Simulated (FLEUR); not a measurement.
# CsI: 7 runs along one coordinate

System: CsI (Pm-3m, 2 atoms in the cell).
Method: Kohn-Sham DFT of a periodic cell, PBE, all-electron, no spin polarisation (FLEUR MaX-R8.1 (later development tree)).

The 7 runs differ only in the geometry, by an even scaling of the cell at fixed fractional positions. The structure derives from an entry of the Crystallography Open Database.

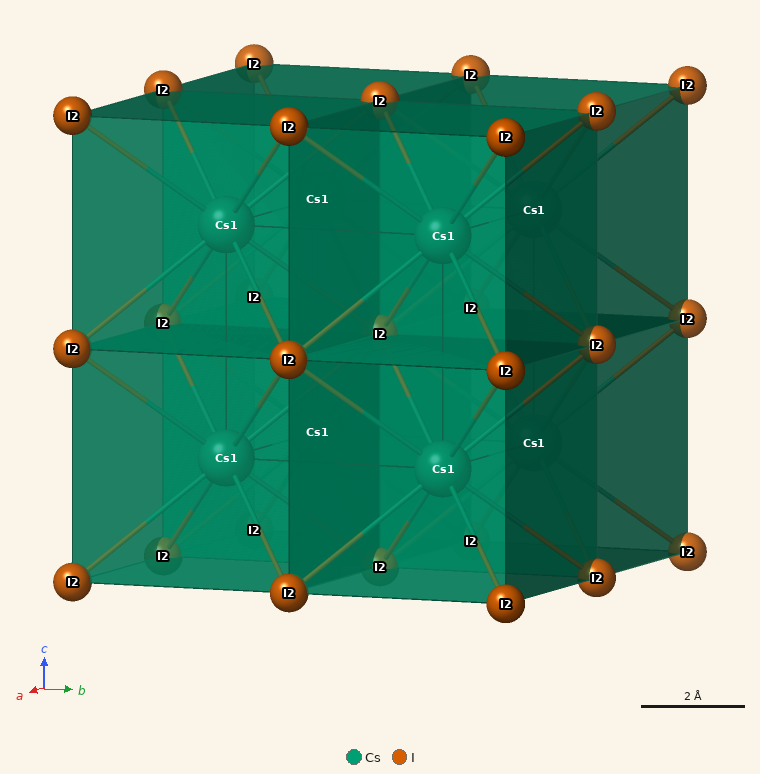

Figure 1. The structure of run 4 (polyhedral view of the cell of the calculation, seen slightly off an axis; polyhedra are completed across the faces of the cell; atoms are numbered from 1 in the order of the input).

**Input of run 4**
```
<?xml version="1.0" encoding="UTF-8" standalone="no"?>
<fleurInput fleurInputVersion="0.39">
   <comment>
      CsI                                                                                                 
   </comment>
   <calculationSetup>
      <cutoffs Kmax="4.1" Gmax="12.7" GmaxXC="12.7" numbands="0"/>
      <scfLoop itmax="60" minDistance="0.00001" maxIterBroyd="15" imix="Anderson" alpha="0.05" precondParam="0.0" spinf="2.0" sdNocoIR="T"/>
      <coreElectrons ctail="T" frcor="F" kcrel="0" coretail_lmax="0"/>
      <xcFunctional name="pbe" relativisticCorrections="F"/>
      <magnetism jspins="1"/>
      <soc l_soc="F" theta="0.0" phi="0.0" spav="F"/>
      <expertModes spex="0" secvar="F"/>
      <geometryOptimization l_f="T" forcealpha="1.0" forcemix="BFGS" epsdisp="0.0005" epsforce="0.0002"/>
      <ldaU l_linMix="F" mixParam="0.05" spinf="1.0"/>
   </calculationSetup>
   <cell>
      <bzIntegration valenceElectrons="42.0" mode="hist" fermiSmearingEnergy="0.00183747">
         <kPointListSelection listName="default-1"/>
         <!-- k-points included here -->
         <xi:include xmlns:xi="http://www.w3.org/2001/XInclude" href="kpts.xml"> </xi:include>
      </bzIntegration>
      <!-- symmetry operations included here -->
      <xi:include xmlns:xi="http://www.w3.org/2001/XInclude" href="sym.xml"> </xi:include>
      <bulkLattice scale="1.0">
         <bravaisMatrix>
            <row-1>    8.6298122932108203     0.0000000000000000     0.0000000000000000</row-1>
            <row-2>    0.0000000000000000     8.6298122932108203     0.0000000000000000</row-2>
            <row-3>    0.0000000000000000     0.0000000000000000     8.6298122932108203</row-3>
         </bravaisMatrix>
      </bulkLattice>
   </cell>
   <atomSpecies>
      <species name="Cesium (Cs)" element="Cs" atomicNumber="55">
         <mtSphere radius="2.66" gridPoints="879" logIncrement="0.015"/>
         <atomicCutoffs lmax="11" lnonsphr="8"/>
         <electronConfig flipSpins="F">
            <coreConfig>(1s1/2) (2s1/2) (2p1/2) (2p3/2) (3s1/2) (3p1/2) (3p3/2) (4s1/2) (3d3/2) (3d5/2) (4p1/2) (4p3/2)</coreConfig>
            <valenceConfig>(5s1/2) (4d3/2) (4d5/2) (5p1/2) (5p3/2) (6s1/2)</valenceConfig>
            <stateOccupation state="(6s1/2)" spinUp="0.500000" spinDown="0.500000"/>
         </electronConfig>
         <energyParameters s="6" p="5" d="4" f="4"/>
         <lo type="SCLO" l="0" n="5" eDeriv="0"/>
         <lo type="HELO" l="1" n="6" eDeriv="0"/>
         <lo type="HELO" l="1" n="6" eDeriv="1"/>
         <lo type="HELO" l="2" n="5" eDeriv="0"/>
         <lo type="HELO" l="2" n="5" eDeriv="1"/>
         <lo type="SCLO" l="3" n="4" eDeriv="2"/>
      </species>
      <species name="Iodine (I)" element="I" atomicNumber="53">
         <mtSphere radius="2.66" gridPoints="879" logIncrement="0.015"/>
         <atomicCutoffs lmax="11" lnonsphr="8"/>
         <electronConfig flipSpins="F">
            <coreConfig>(1s1/2) (2s1/2) (2p1/2) (2p3/2) (3s1/2) (3p1/2) (3p3/2) (4s1/2) (3d3/2) (3d5/2)</coreConfig>
            <valenceConfig>(4p1/2) (4p3/2) (5s1/2) (4d3/2) (4d5/2) (5p1/2) (5p3/2)</valenceConfig>
            <stateOccupation state="(5p1/2)" spinUp="0.833333" spinDown="0.833333"/>
            <stateOccupation state="(5p3/2)" spinUp="1.666667" spinDown="1.666667"/>
         </electronConfig>
         <energyParameters s="5" p="5" d="5" f="4"/>
         <lo type="SCLO" l="1" n="4" eDeriv="0"/>
         <lo type="SCLO" l="1" n="4" eDeriv="1"/>
         <lo type="SCLO" l="2" n="4" eDeriv="0"/>
         <lo type="SCLO" l="2" n="4" eDeriv="1"/>
         <lo type="SCLO" l="0" n="5" eDeriv="2"/>
         <lo type="SCLO" l="3" n="4" eDeriv="2"/>
      </species>
   </atomSpecies>
   <atomGroups>
      <atomGroup species="Cesium (Cs)">
         <relPos label="                   1">.0000000000 .0000000000 .0000000000</relPos>
         <force calculate="T" relaxXYZ="TTT"/>
      </atomGroup>
      <atomGroup species="Iodine (I)">
         <relPos label="                   2">1.000/2.000 1.000/2.000 1.000/2.000</relPos>
         <force calculate="T" relaxXYZ="TTT"/>
      </atomGroup>
   </atomGroups>
   <output dos="F" band="F" slice="F">
      <checks vchk="F" cdinf="F"/>
      <bandDOS minEnergy="-.5*Htr" maxEnergy="0.5*Htr" sigma="0.015" storeEVData="T"/>
      <vacuumDOS vacdos="F" integ="F" star="F" nstars="0" locx1="0.0" locy1="0.0" locx2="0.0" locy2="0.0" nstm="0" tworkf="0.0"/>
      <unfoldingBand unfoldBand="F" supercellX="1" supercellY="1" supercellZ="1"/>
      <plotting iplot="0" polar="F">
         <plot TwoD="T" vec1="  1.0  0.0  0.0" vec2="  0.0  1.0  0.0" vec3="  0.0  0.0  1.0" zero="  0.0  0.0  0.0" file="plot"/>
      </plotting>
      <chargeDensitySlicing numkpt="0" minEigenval="0.0" maxEigenval="0.0" nnne="0" pallst="F"/>
      <specialOutput eonly="F"/>
      <moessbauerParams electricFieldGradient="T" isomerShift="T" coreHyperfine="T" valenceHyperfine="T"/>
      <magneticCircularDichroism mcd="F" energyLo="-10.0" energyUp="0.0"/>
   </output>
  <!-- We include the file relax.xml here to enable relaxations (see documentation) -->
  <xi:include xmlns:xi="http://www.w3.org/2001/XInclude" href="relax.xml"> <xi:fallback/> </xi:include>
</fleurInput>
```

Command:
```bash
inpgen -f crystal.txt -profile fastHighL; fleur_MPI
```

Lattice vectors (Å) and fractional positions of run 4:
```
   4.566700    0.000000    0.000000
   0.000000    4.566700    0.000000
   0.000000    0.000000    4.566700
Cs  0.000000  0.000000  0.000000
I   0.500000  0.500000  0.500000
```

Run 5 has the same physical settings and fractional positions; its lattice vectors (Å) are:
```
   4.596944    0.000000    0.000000
   0.000000    4.596944    0.000000
   0.000000    0.000000    4.596944
```

**Results, with one run withheld**

```tsv
run	volume per atom (Å³)	free energy per atom, from the lowest run given (meV)	gap on the mesh (eV)
1	44.762	28.66	4.09
2	45.714	19.47	4.03
3	46.666	12.33	3.96
4	47.619	7.00	3.89
5	48.571	?	?
6	49.523	1.00	3.76
7	50.476	0.00	3.70
```

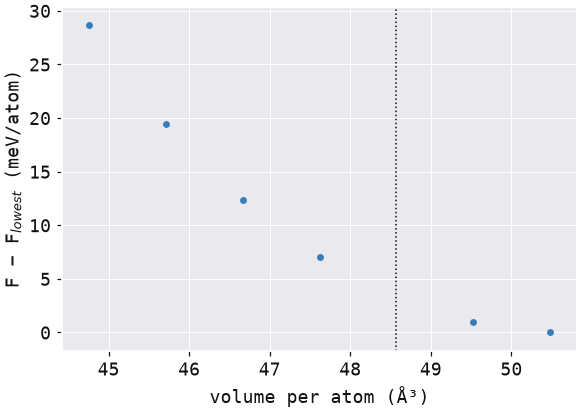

Figure 2. Free energy per atom of the runs given; the dotted line marks run 5.

Estimate the energy of run 5 from the others.

A cubic polynomial in V^(−2/3) (the Birch–Murnaghan form), fitted to the 6 runs given, misses them by under 0.01 meV per atom. With x = V^(−2/3) − 0.07636 Å⁻², it reads F = 8.1155 + 4770.9 x + 7.1406e+05 x² + 5.6587e+06 x³ (meV per atom). At run 5 it gives 3.28 meV per atom, and the run itself gives 3.29. The fit has no minimum inside this range. The gap on the mesh goes, without turning, from 4.09 eV in run 1 to 3.70 eV in run 7; run 5 has 3.82 eV. These are gaps of this functional on this mesh, which can miss the band edges; they aren't the measured gap.

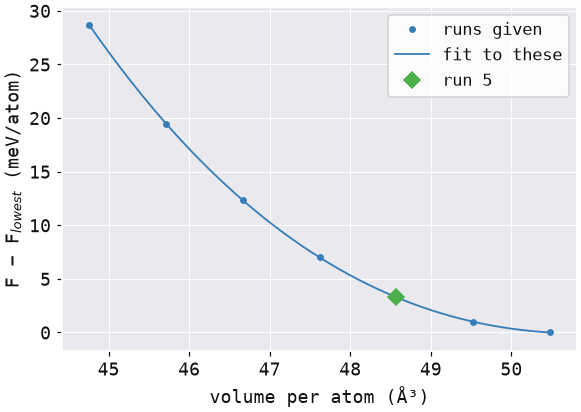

Figure 3. The fit and the withheld run.

**Output (run 5)**
```
Welcome to FLEUR        (www.flapw.de)
      MaX-Release 8.1          (www.max-centre.eu)

 ========== k-point set info ==========
 Selected k-point list: default-1
 k-point list type: mesh
 6 x 6 x 6
 Number of k points: 20

 ------------Calculation Setup---------------------------
 Number of MPI-tasks      :            1
 Number of PE/node        :            1
 Number of OMP-threads    :            1
 Most efficient MPI parallelization for:
           1           2           4           5          10          20
 Additional eigenvalue parallelization possible
 Number of basis functions:          868
 Approximate size of matrices (H+S) per k-point:         0.011 GB
 --------------------------------------------------------

 Iteration:     1   Distance:       3.74097267 me/bohr^3

 Iteration:     2   Distance:       3.50008728 me/bohr^3

 Iteration:     3   Distance:       1.68498530 me/bohr^3

 Iteration:     4   Distance:       0.64255503 me/bohr^3

 Iteration:     5   Distance:       0.50156041 me/bohr^3

 Iteration:     6   Distance:       0.04917250 me/bohr^3

 Iteration:     7   Distance:       0.04510029 me/bohr^3

 Iteration:     8   Distance:       0.01382475 me/bohr^3

 Iteration:     9   Distance:       0.00380445 me/bohr^3

 Iteration:    10   Distance:       0.00343644 me/bohr^3

 Iteration:    11   Distance:       0.00032427 me/bohr^3

 Iteration:    12   Distance:       0.00012528 me/bohr^3

 Iteration:    13   Distance:       0.00002656 me/bohr^3

 Iteration:    14   Distance:       0.00000312 me/bohr^3

 ********************************************************************
 Run finished successfully
 Stop message:
   all done
 ********************************************************************
```

Wall time of the runs with 2 atoms in the input: PBE equation of state (6 runs), 56 to 69 s each; PBE single point, 85 s. They ran on one thread of Arm Neoverse V2. The times give a sense of scale, and aren't a controlled comparison. The hosts were shared with other jobs.
